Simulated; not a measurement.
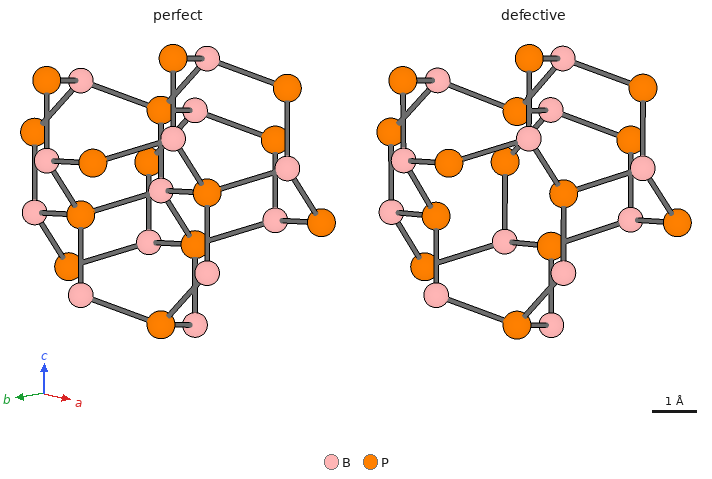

Left: perfect BP. Right: the same region with one point defect, after relaxing the atoms in a supercell of 36 sites. A ball-and-stick model of the atoms within 3.8 Å of one point, seen from a free direction.

Method: DFT PBE, scalar-relativistic, plane waves, PAW. (plane-wave cutoff 420 eV; k-point mesh 2 × 2 × 2; occupations gaussian; smearing width 0.01 eV; mesh shifted by (0.5, 0.5, 0.5); collinear spin) The cell is small and the k-mesh coarse, so the numbers are rough. The axes drawn are those of the host's conventional cell.

Question: What kind of defect was made?

Answer: A boron atom is taken out (a vacancy).

The charge state of the cell is 0.

Question: How does the lattice respond?

Answer: Around the empty B site the host had 4 P at 1.96 to 1.99 Å; after relaxation the nearest atoms are 4 P at 1.95 to 1.99 Å. Of the host's atoms, a phosphorus atom moves furthest from its site, by 0.04 Å.

Wall time of the runs, where recorded: PBE single point (36 atoms), 3.5 s; PBE relaxation (35 atoms), 1.9 min. They ran on 4 threads of Arm Neoverse V1. The times give a sense of scale, and aren't a controlled comparison. The machines were shared, so the times are rough. The program was a development build.
